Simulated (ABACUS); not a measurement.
**Run report: GaN, geometry relaxation (part 3 of 4)**

The same run, continued: GaN (4 atoms in the cell); Kohn-Sham DFT of a periodic cell, LDA-PW92, GBRV ultrasoft 1.5 LDA, no spin polarisation (ABACUS 3.10.1); cutoff 544.23 eV, 8×8×4 k-mesh, fermi-dirac of 0.05 eV. The structure derives from an entry of the Crystallography Open Database.

Geometry of the input (Å; fractional positions):
```
3.1800  0.0000  0.0000
-1.5900  2.7540  0.0000
0.0000  0.0000  5.1660
Ga 0.6667  0.3333  0.5000
Ga 0.3333  0.6667  0.0000
N  0.6667  0.3333  0.8750
N  0.3333  0.6667  0.3750
```

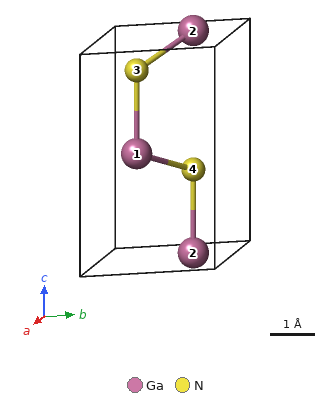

Fig. 1: The input geometry (ball-and-stick view of the cell of the calculation, seen slightly off an axis; atoms are numbered from 1 in the order of the input).

Log, continued
```
----------------------------------------------------------
 E_KohnSham     -870.4577598402      -11843.1854021417
 E_KS(sigma->0) -870.4577598402      -11843.1854021417
 E_Harris       -870.4570087749      -11843.1751833743
 E_band         -68.9094188989       -937.5607428934
 E_one_elec     -666.4858406950      -9068.0050697723
 E_Hartree      358.9325549915       4883.5279455828
 E_xc           -106.5498284706      -1449.6847881233
 E_Ewald        -456.3546456660      -6209.0234898288
 E_entropy(-TS) -0.0000000000        -0.0000000000
 E_descf        0.0000000000         0.0000000000
 E_exx          0.0000000000         0.0000000000
 E_Fermi        0.8963536027         12.1955164201
----------------------------------------------------------

 charge density convergence is achieved
 final etot is -11843.18540214167 eV
 EFERMI = 12.19551642007 eV

 STATE ENERGY(eV) AND OCCUPATIONS    NSPIN == 1
[... levels at 8 further k points ...]

------------------------------------------------------------------------------------------
 TOTAL-FORCE (eV/Angstrom)
------------------------------------------------------------------------------------------
                       Ga1         0.0000000000         0.0000000000        -0.0323115587
                       Ga2         0.0000000000         0.0000000000        -0.0323115587
                        N1         0.0000000000         0.0000000000         0.0323115587
                        N2         0.0000000000         0.0000000000         0.0323115587
------------------------------------------------------------------------------------------

----------------------------------------------------------------
 TOTAL-STRESS (KBAR)
----------------------------------------------------------------
        -0.6775464096        -0.0000000000         0.0000000000
         0.0000000000        -0.6775464096         0.0000000000
         0.0000000000         0.0000000000         0.9166330221
----------------------------------------------------------------
 TOTAL-PRESSURE: -0.146153 KBAR

 Largest gradient in force is 0.032312 eV/A.
 Threshold is 0.020000 eV/A.

 Largest gradient in stress is 0.916633 kbar.
 Threshold is 0.500000 kbar.

 Relaxation is not converged yet!
DIRECT COORDINATES
    atom                   x                   y                   z     mag                  vx                  vy                  vz
taud_Ga1            0.6666666667        0.3333333333        0.4994171564  0.0000        0.0000000000        0.0000000000        0.0000000000
taud_Ga2            0.3333333333        0.6666666667        0.9994171564  0.0000        0.0000000000        0.0000000000        0.0000000000
taud_N1            0.6666666667        0.3333333333        0.8755828436  0.0000        0.0000000000        0.0000000000        0.0000000000
taud_N2            0.3333333333        0.6666666667        0.3755828436  0.0000        0.0000000000        0.0000000000        0.0000000000

                          Volume (Bohr^3) = 298.027296
                             Volume (A^3) = 44.163036

 Lattice vectors: (Cartesian coordinate: in unit of a_0)
            +0.990725           +0.000000           +0.000000
            -0.495362           +0.857993           +0.000000
            +0.000000           +0.000000           +1.615629
 Reciprocal vectors: (Cartesian coordinate: in unit of 2 pi/a_0)
            +1.009362           +0.582756           -0.000000
            -0.000000           +1.165511           -0.000000
            -0.000000           -0.000000           +0.618954

 -------------------------------------------
 STEP OF RELAXATION : 5
 -------------------------------------------

[... set-up of the moved cell ...]

 PW ALGORITHM --------------- ION=   5  ELEC=   1--------------------------------
 Notice: Threshold on eigenvalues was too large.
 hsover_error=0.480000 > DRHO=0.000006
 Origin diag ethr = 0.010000
 New diag ethr = 0.000000

 Density error is 0.000008849851
                          Error Threshold = 0.000000012656
----------------------------------------------------------
     Energy           Rydberg                 eV
----------------------------------------------------------
 E_KohnSham     -870.4577621248      -11843.1854332252
 E_Harris       -870.4375025658      -11842.9097877849
 E_Fermi        0.8969185007         12.2032022510
----------------------------------------------------------

[... 2 further cycles ...]
 PW ALGORITHM --------------- ION=   5  ELEC=   4--------------------------------

 Density error is 0.000000002115
                          Error Threshold = 0.000000000307
----------------------------------------------------------
     Energy           Rydberg                 eV
----------------------------------------------------------
 E_KohnSham     -870.4577630391      -11843.1854456649
 E_KS(sigma->0) -870.4577630391      -11843.1854456649
 E_Harris       -870.4572043084      -11843.1778437440
 E_band         -68.8868210345       -937.2532831759
 E_one_elec     -666.3853135805      -9066.6373282121
 E_Hartree      358.8942840014       4883.0072420499
 E_xc           -106.5510809961      -1449.7018296067
 E_Ewald        -456.4156524638      -6209.8535298960
 E_entropy(-TS) -0.0000000000        -0.0000000000
 E_descf        0.0000000000         0.0000000000
 E_exx          0.0000000000         0.0000000000
 E_Fermi        0.8969565908         12.2037204929
----------------------------------------------------------

 charge density convergence is achieved
 final etot is -11843.18544566489 eV
 EFERMI = 12.20372049293 eV

 STATE ENERGY(eV) AND OCCUPATIONS    NSPIN == 1
[... levels at 8 further k points ...]

------------------------------------------------------------------------------------------
 TOTAL-FORCE (eV/Angstrom)
------------------------------------------------------------------------------------------
                       Ga1         0.0000000000         0.0000000000        -0.0051357527
                       Ga2         0.0000000000         0.0000000000        -0.0051357527
                        N1         0.0000000000         0.0000000000         0.0051357527
                        N2         0.0000000000         0.0000000000         0.0051357527
------------------------------------------------------------------------------------------

----------------------------------------------------------------
 TOTAL-STRESS (KBAR)
----------------------------------------------------------------
         0.5323692799         0.0000000000         0.0000000000
         0.0000000000         0.5323692799         0.0000000000
         0.0000000000         0.0000000000         0.7462424028
----------------------------------------------------------------
 TOTAL-PRESSURE: 0.603660 KBAR

 Largest gradient in force is 0.005136 eV/A.
 Threshold is 0.020000 eV/A.

 Largest gradient in stress is 0.746242 kbar.
 Threshold is 0.500000 kbar.

 Relaxation is not converged yet!
DIRECT COORDINATES
    atom                   x                   y                   z     mag                  vx                  vy                  vz
taud_Ga1            0.6666666667        0.3333333333        0.4994218190  0.0000        0.0000000000        0.0000000000        0.0000000000
taud_Ga2            0.3333333333        0.6666666667        0.9994218190  0.0000        0.0000000000        0.0000000000        0.0000000000
taud_N1            0.6666666667        0.3333333333        0.8755781810  0.0000        0.0000000000        0.0000000000        0.0000000000
taud_N2            0.3333333333        0.6666666667        0.3755781810  0.0000        0.0000000000        0.0000000000        0.0000000000

                          Volume (Bohr^3) = 298.130851
                             Volume (A^3) = 44.178381

 Lattice vectors: (Cartesian coordinate: in unit of a_0)
            +0.990831           +0.000000           +0.000000
            -0.495415           +0.858084           +0.000000
            +0.000000           +0.000000           +1.615844
 Reciprocal vectors: (Cartesian coordinate: in unit of 2 pi/a_0)
            +1.009254           +0.582693           -0.000000
            -0.000000           +1.165386           -0.000000
            -0.000000           -0.000000           +0.618872

 -------------------------------------------
 STEP OF RELAXATION : 6
 -------------------------------------------

[... set-up of the moved cell ...]

 PW ALGORITHM --------------- ION=   6  ELEC=   1--------------------------------
 Notice: Threshold on eigenvalues was too large.
 hsover_error=0.480000 > DRHO=0.000002
 Origin diag ethr = 0.010000
 New diag ethr = 0.000000

 Density error is 0.000002325228
                          Error Threshold = 0.000000004629
----------------------------------------------------------
     Energy           Rydberg                 eV
----------------------------------------------------------
 E_KohnSham     -870.4577624140      -11843.1854371608
 E_Harris       -870.4771154668      -11843.4487489530
 E_Fermi        0.8964156941         12.1963612161
----------------------------------------------------------

[... 2 further cycles ...]
 PW ALGORITHM --------------- ION=   6  ELEC=   4--------------------------------

 Density error is 0.000000000253
                          Error Threshold = 0.000000000075
----------------------------------------------------------
     Energy           Rydberg                 eV
----------------------------------------------------------
 E_KohnSham     -870.4577627538      -11843.1854417836
 E_KS(sigma->0) -870.4577627538      -11843.1854417836
 E_Harris       -870.4578493064      -11843.1866193923
 E_band         -68.9056572273       -937.5095627257
 E_one_elec     -666.4720737786      -9067.8177612657
 E_Hartree      358.9272002762       4883.4550909430
 E_xc           -106.5499862627      -1449.6869349948
 E_Ewald        -456.3629029886      -6209.1358364660
 E_entropy(-TS) -0.0000000000        -0.0000000000
 E_descf        0.0000000000         0.0000000000
 E_exx          0.0000000000         0.0000000000
 E_Fermi        0.8963732701         12.1957840082
----------------------------------------------------------

 charge density convergence is achieved
 final etot is -11843.18544178361 eV
 EFERMI = 12.19578400823 eV

 STATE ENERGY(eV) AND OCCUPATIONS    NSPIN == 1
[... levels at 8 further k points ...]

------------------------------------------------------------------------------------------
 TOTAL-FORCE (eV/Angstrom)
------------------------------------------------------------------------------------------
                       Ga1         0.0000000000         0.0000000000        -0.0128312803
                       Ga2         0.0000000000         0.0000000000        -0.0128312803
                        N1         0.0000000000         0.0000000000         0.0128312803
                        N2         0.0000000000         0.0000000000         0.0128312803
------------------------------------------------------------------------------------------

----------------------------------------------------------------
 TOTAL-STRESS (KBAR)
----------------------------------------------------------------
        -0.7979926814        -0.0000000000         0.0000000000
         0.0000000000        -0.7979926814         0.0000000000
         0.0000000000         0.0000000000        -0.6438719651
----------------------------------------------------------------
 TOTAL-PRESSURE: -0.746619 KBAR

 Largest gradient in force is 0.012831 eV/A.
 Threshold is 0.020000 eV/A.

 Largest gradient in stress is 0.797993 kbar.
 Threshold is 0.500000 kbar.

 Relaxation is not converged yet!
DIRECT COORDINATES
    atom                   x                   y                   z     mag                  vx                  vy                  vz
taud_Ga1            0.6666666667        0.3333333333        0.4994189919  0.0000        0.0000000000        0.0000000000        0.0000000000
taud_Ga2            0.3333333333        0.6666666667        0.9994189919  0.0000        0.0000000000        0.0000000000        0.0000000000
taud_N1            0.6666666667        0.3333333333        0.8755810081  0.0000        0.0000000000        0.0000000000        0.0000000000
taud_N2            0.3333333333        0.6666666667        0.3755810081  0.0000        0.0000000000        0.0000000000        0.0000000000

                          Volume (Bohr^3) = 298.068050
                             Volume (A^3) = 44.169075

 Lattice vectors: (Cartesian coordinate: in unit of a_0)
            +0.990766           +0.000000           +0.000000
            -0.495383           +0.858029           +0.000000
            +0.000000           +0.000000           +1.615714
 Reciprocal vectors: (Cartesian coordinate: in unit of 2 pi/a_0)
            +1.009320           +0.582731           -0.000000
            -0.000000           +1.165462           -0.000000
            -0.000000           -0.000000           +0.618922

 -------------------------------------------
 STEP OF RELAXATION : 7
 -------------------------------------------

[... set-up of the moved cell ...]

 PW ALGORITHM --------------- ION=   7  ELEC=   1--------------------------------
 Notice: Threshold on eigenvalues was too large.
 hsover_error=0.480000 > DRHO=0.000000
 Origin diag ethr = 0.010000
 New diag ethr = 0.000000

 Density error is 0.000000317526
                          Error Threshold = 0.000000000711
----------------------------------------------------------
     Energy           Rydberg                 eV
----------------------------------------------------------
 E_KohnSham     -870.4577628595      -11843.1854432215
 E_Harris       -870.4428137026      -11842.9820495085
 E_Fermi        0.8966850798         12.2000263968
----------------------------------------------------------

 PW ALGORITHM --------------- ION=   7  ELEC=   2--------------------------------

 Density error is 0.000000099520
                          Error Threshold = 0.000000000662
----------------------------------------------------------
     Energy           Rydberg                 eV
----------------------------------------------------------
 E_KohnSham     -870.4577629666      -11843.1854446787
 E_Harris       -870.4661321863      -11843.2993137555
 E_Fermi        0.8967501368         12.2009115431
----------------------------------------------------------

 PW ALGORITHM --------------- ION=   7  ELEC=   3--------------------------------

 Density error is 0.000000000327
                          Error Threshold = 0.000000000207
----------------------------------------------------------
     Energy           Rydberg                 eV
----------------------------------------------------------
 E_KohnSham     -870.4577629874      -11843.1854449619
 E_KS(sigma->0) -870.4577629874      -11843.1854449619
 E_Harris       -870.4577710259      -11843.1855543314
 E_band         -68.8941220750       -937.3526189279
 E_one_elec     -666.4192534021      -9067.0991031743
 E_Hartree      358.9070166485       4883.1804786006
 E_xc           -106.5506361004      -1449.6957764899
 E_Ewald        -456.3948901334      -6209.5710438983
 E_entropy(-TS) -0.0000000000        -0.0000000000
 E_descf        0.0000000000         0.0000000000
 E_exx          0.0000000000         0.0000000000
 E_Fermi        0.8967268303         12.2005944416
----------------------------------------------------------

 charge density convergence is achieved
 final etot is -11843.18544496186 eV
 EFERMI = 12.20059444163 eV
```

The command was `OMP_NUM_THREADS=1 mpirun -np 4 abacus > log`.
